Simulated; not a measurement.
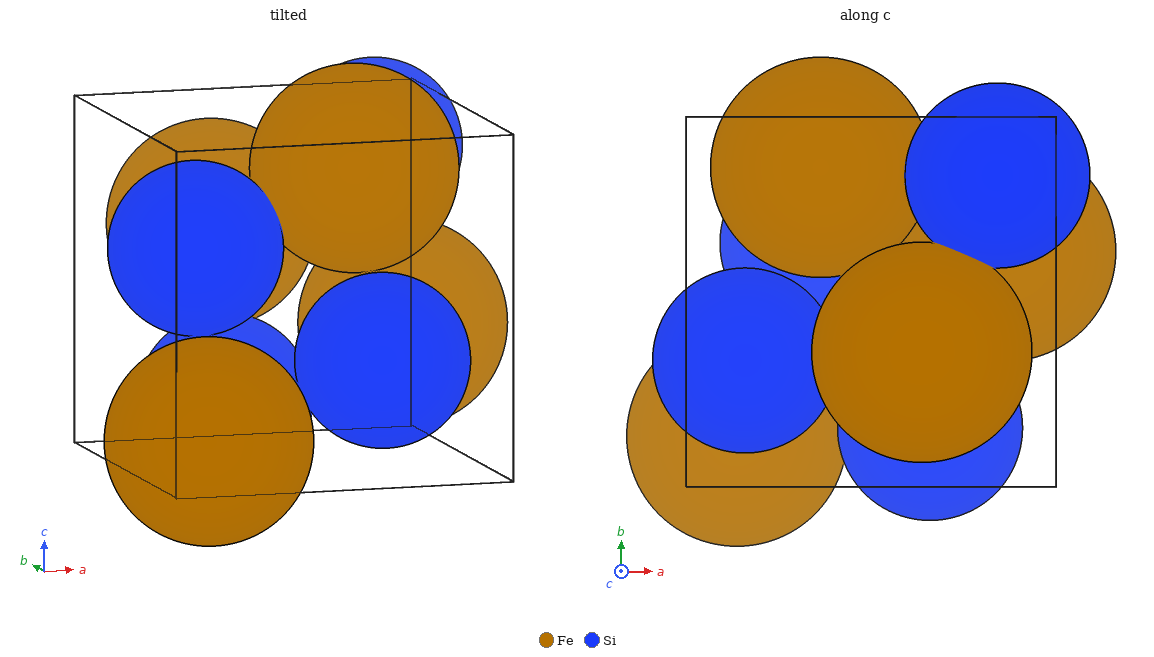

Drawn in the space-filling manner and seen slightly off an axis and along the c axis. The frame is the conventional unit cell; atoms at its boundary are shown with their periodic copies.

FeSi, space group P2_13 (No. 198), a = 4.403 Å, b = 4.403 Å, c = 4.403 Å, α = 90.00°, β = 90.00°, γ = 90.00°. Provenance: a structure listed in the Materials Project. Earlier steps of the study may have refined or changed the cell and positions. It was run through an electronic-structure code as a DFT input.

This one geometry was computed with an electronic-structure code (DFT, plane waves, PAW) at six levels of theory: HSE06, PBE0, r2SCANh, PBE, r2SCAN and dielectric-dependent PBE0 (fraction 1/eps_inf of PBE). It was relaxed beforehand with r2SCAN.

### Which level gives the highest pressure at this volume, and what does that say about its equilibrium volume?

Highest: PBE (7.3 GPa), which points to the largest equilibrium volume. Lowest, with the smallest volume: HSE06 (-4.0 GPa), PBE0 (-4.3 GPa) and r2SCANh (-3.8 GPa). Levels within 0.5 GPa of each other can't be told apart.

### How does the band gap change with the level of theory?

PBE: a gap of 0.18 eV, indirect, though the smallest direct gap is only 6 meV larger; dielectric-dependent PBE0 (fraction 1/eps_inf of PBE): a gap of 0.23 eV, indirect; r2SCAN: a gap of 0.34 eV, indirect; r2SCANh: a gap of 1.14 eV, indirect; HSE06: a gap of 1.47 eV, indirect; PBE0: a gap of 2.20 eV, indirect.

### Collect the results in a table.

| level | cutoff (eV) | k-mesh of the run's cell | gap (eV) | pressure (GPa) |
| --- | --- | --- | --- | --- |
| HSE06 | 420 | 4×4×4 | 1.47 | -4.0 |
| PBE0 | 420 | 4×4×4 | 2.20 | -4.3 |
| r2SCANh | 500 | 4×4×4 | 1.14 | -3.8 |
| PBE | 420 | 6×6×6 | 0.18 | 7.3 |
| r2SCAN | 500 | 6×6×6 | 0.34 | 0.0 |
| dielectric-dependent PBE0 (fraction 1/eps_inf of PBE) | 420 | 4×4×4 | 0.23 | 6.5 |

Gaps are taken on the k-mesh, the band path or extra points of each run.

Time and hardware: 6 timed runs behind this (inputs of 8 atoms) took 6.2 s to 2 min of wall time each (median 85 s), on 4 threads of Arm Neoverse V2. Of these: PBE band structure, 6.2 s; r2SCAN single point, 7.3 s; PBE0 single point, 83 s; HSE06 single point, 87 s; r2SCANh single point, 1.7 min. Launch command: `dft run input.yaml --threads 4 --pin off --max-ram 7372MiB --backend cpu --events-out ev --progress --plain --runs-dir out`. The times give a sense of scale, and aren't a controlled comparison. The hosts were shared, so the times are rough. The program was a development build.
